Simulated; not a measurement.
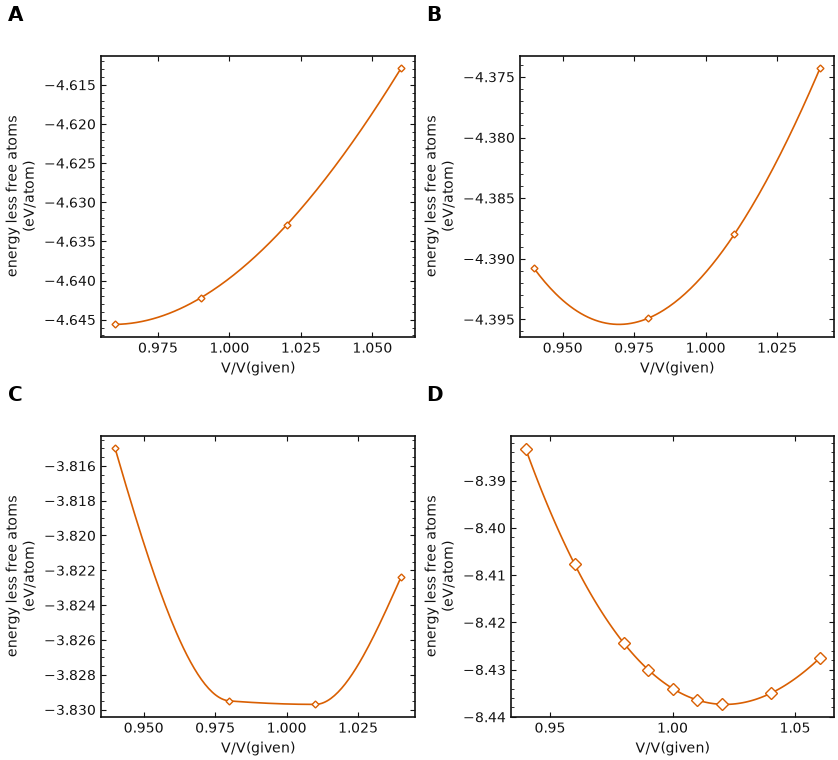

Each panel shows the energy less free atoms against V/V(given) for one of these solids: Ba₂HN, R-3m (No. 166), 24.0 Å³/atom; LaI₂, I4/mmm (No. 139), 35.8 Å³/atom; ScIn₃, Pm-3m (No. 221), 22.2 Å³/atom; Ti₂O, P-3m1 (No. 164), 11.6 Å³/atom.

Calculation: periodic Kohn-Sham DFT of a crystal at fixed atoms, scaled to the stated factor times the given cell; pressure positive in compression, energy less spherical unpolarised free atoms. Level: PBEsol.

Which panel belongs to which solid?

A is Ba₂HN (energy less free atoms from −4.6456 eV/atom to −4.6129 eV/atom); B is LaI₂ (energy less free atoms from −4.3949 eV/atom to −4.3743 eV/atom); C is ScIn₃ (energy less free atoms from −3.8297 eV/atom to −3.8150 eV/atom); D is Ti₂O (energy less free atoms from −8.4373 eV/atom to −8.3832 eV/atom, V0 11.84 Å³/atom, B0 198 GPa).

For Ba₂HN, limits of the calculation: no spin-orbit coupling on heavy atoms; the volumes run don't bracket the minimum of the energy, so any equilibrium value is extrapolated; the atomic fractions, and in a volume scan the shape, are frozen while scaling, which makes layered, chain and framework solids too stiff.

For LaI₂, limits of the calculation: no spin-orbit coupling on heavy atoms; the atomic fractions, and in a volume scan the shape, are frozen while scaling, which makes layered, chain and framework solids too stiff.

For Ti₂O, limits of the calculation: the atomic fractions, and in a volume scan the shape, are frozen while scaling, which makes layered, chain and framework solids too stiff.

Time and hardware: 21 timed runs behind this (inputs of 3 to 4 atoms) needed 31 to 92 s of wall time each (median 49 s), on one thread of various Arm Neoverse and Intel Xeon processors. Launch command: `dft run input.yaml --threads 1 --pin off --max-ram 4096MiB --backend cpu --events-out ev --progress --plain --runs-dir out`. The hosts were shared, and the program was a development build.
